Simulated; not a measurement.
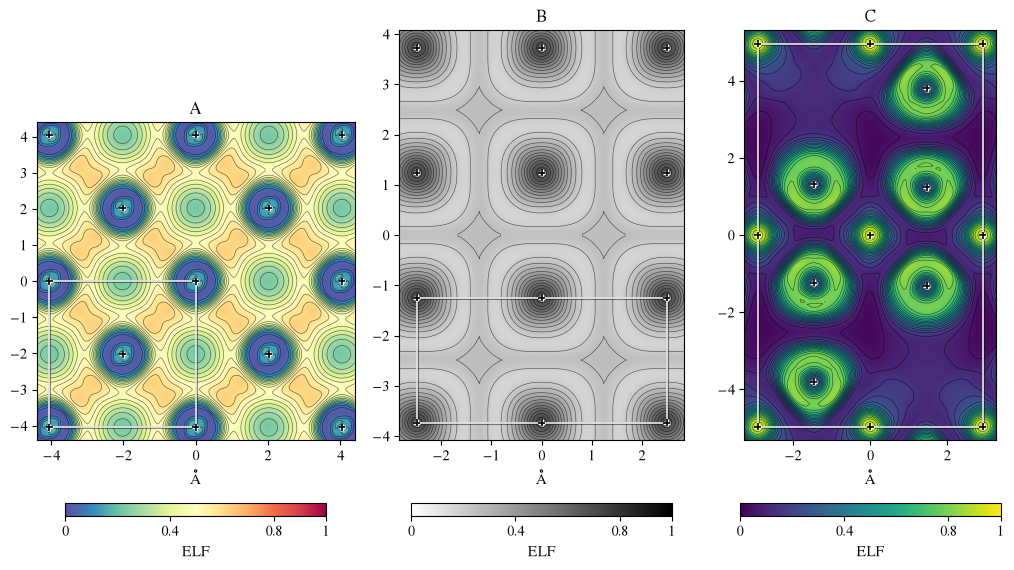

The ELF of 3 systems, each on a plane through atoms (crosses mark nuclei in the plane).

Method: DFT, r2SCAN, PAW, plane waves, scalar-relativistic.

System 1: Cu₄O₃, the (100) plane of the conventional cell. Space group I4₁/amd; not relaxed (largest force 0.7 eV/Å); computed pressure about −3 GPa in this cell; computed without spin polarisation.

```cif
data_structure
_symmetry_space_group_name_H-M 'P 1'
_symmetry_Int_Tables_number 1
_cell_length_a 5.8370
_cell_length_b 5.8370
_cell_length_c 9.9320
_cell_angle_alpha 90.000
_cell_angle_beta 90.000
_cell_angle_gamma 90.000
_cell_volume 338.39
loop_
_atom_site_label
_atom_site_type_symbol
_atom_site_fract_x
_atom_site_fract_y
_atom_site_fract_z
_atom_site_occupancy
Cu1 Cu 0.00000 0.75000 0.12500 1
Cu2 Cu 0.50000 0.25000 0.62500 1
Cu3 Cu 0.25000 0.50000 0.37500 1
Cu4 Cu 0.75000 0.00000 0.87500 1
Cu5 Cu 0.00000 0.25000 0.12500 1
Cu6 Cu 0.50000 0.75000 0.62500 1
Cu7 Cu 0.25000 0.00000 0.87500 1
Cu8 Cu 0.75000 0.50000 0.37500 1
Cu9 Cu 0.50000 0.25000 0.12500 1
Cu10 Cu 0.00000 0.75000 0.62500 1
Cu11 Cu 0.75000 0.00000 0.37500 1
Cu12 Cu 0.25000 0.50000 0.87500 1
Cu13 Cu 0.00000 0.25000 0.62500 1
Cu14 Cu 0.50000 0.75000 0.12500 1
Cu15 Cu 0.25000 0.00000 0.37500 1
Cu16 Cu 0.75000 0.50000 0.87500 1
O1 O 0.00000 0.00000 0.24230 1
O2 O 0.50000 0.50000 0.74230 1
O3 O 0.00000 0.50000 0.49230 1
O4 O 0.50000 0.00000 0.99230 1
O5 O 0.00000 0.50000 0.00770 1
O6 O 0.50000 0.00000 0.50770 1
O7 O 0.00000 0.00000 0.75770 1
O8 O 0.50000 0.50000 0.25770 1
O9 O 0.00000 0.00000 0.50000 1
O10 O 0.50000 0.50000 0.00000 1
O11 O 0.50000 0.00000 0.25000 1
O12 O 0.00000 0.50000 0.75000 1
```

System 2: Ni, the (011) plane of the calculation cell. Space group Fm-3m; computed pressure about −10 GPa in this cell; computed without spin polarisation.

```
Ni
1.0
     0.00000    3.51700    3.51700
     1.75850    0.00000    1.75850
     1.75850    1.75850    0.00000
Ni
2
Cartesian
  0.0000 0.0000 0.0000
  0.0000 1.7585 1.7585
```

System 3: Al, the (001) plane of the conventional cell. Space group Fm-3m; computed pressure about −3 GPa in this cell; computed without spin polarisation.

Q: Match each panel to its system.

A: Panel A is system 3, Al: the plane holds Al. Al–Al (2.86 Å): the ELF peaks at about 0.65 between the atoms. Panel B is system 2, Ni: the plane holds Ni. Ni–Ni (2.49 Å): the ELF is about 0.25 at the midpoint (no localised pair shows between them). Panel C is system 1, Cu₄O₃: the plane holds Cu and O. Cu–O (1.87 Å): the ELF peaks at about 0.85 in the valence shell of O, 0.6 Å from its nucleus, and is about 0.25 at the midpoint: no localised pair shows between them.

Timing: 3 timed runs behind this needed 1.8 to 5.2 s of wall time each, on 2 to 4 threads of various AMD EPYC and Intel Xeon processors. Launch command of the longest: `dft run input.yaml --threads 4 --pin off --max-ram 9216MiB --backend cpu --events-out ev --progress --plain --runs-dir out`. The hosts were shared, so the times are rough. The program was a development build.
